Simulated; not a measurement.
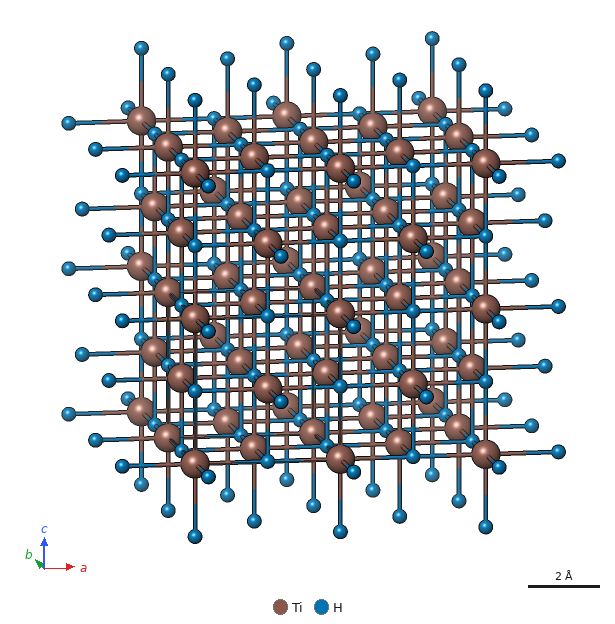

The image is a ball-and-stick drawing of a crystal, viewed slightly off an axis. The structure is repeated 2×2×2 times; solid lines mark one conventional unit cell. Some neighbours outside the box are added.

The solid is TiH. Its lattice is face-centred cubic, its space group Fm-3m (No. 225). Its structure type: rock salt (NaCl type). With Z = 4, the cell contains 4 Ti, 4 H. The Ti atoms are each bonded to six H in an octahedral arrangement at about 2.1 Å. The coordination shell of H holds six Ti in an octahedral arrangement at about 2.1 Å. Some metal-metal contacts may not be counted. The bonds build a three-dimensional framework.

The structure was taken from a structure listed in the Materials Project. Earlier steps of the study may have refined or changed the cell and positions. The program was used for an electronic-structure calculation on it.

At this level of theory the cell isn't at rest (stretched, at -8 GPa), so its distances can differ from those at equilibrium, the more so the softer the solid.

Time and hardware: the LDA single point behind this (2 atoms in its input) took 4.6 s (wall time) on one thread (processor not recorded). The command was `dft run input.yaml --threads 1 --pin off --max-ram 1228MiB --backend cpu --events-out ev --progress --plain --runs-dir out`. The program was a development build.
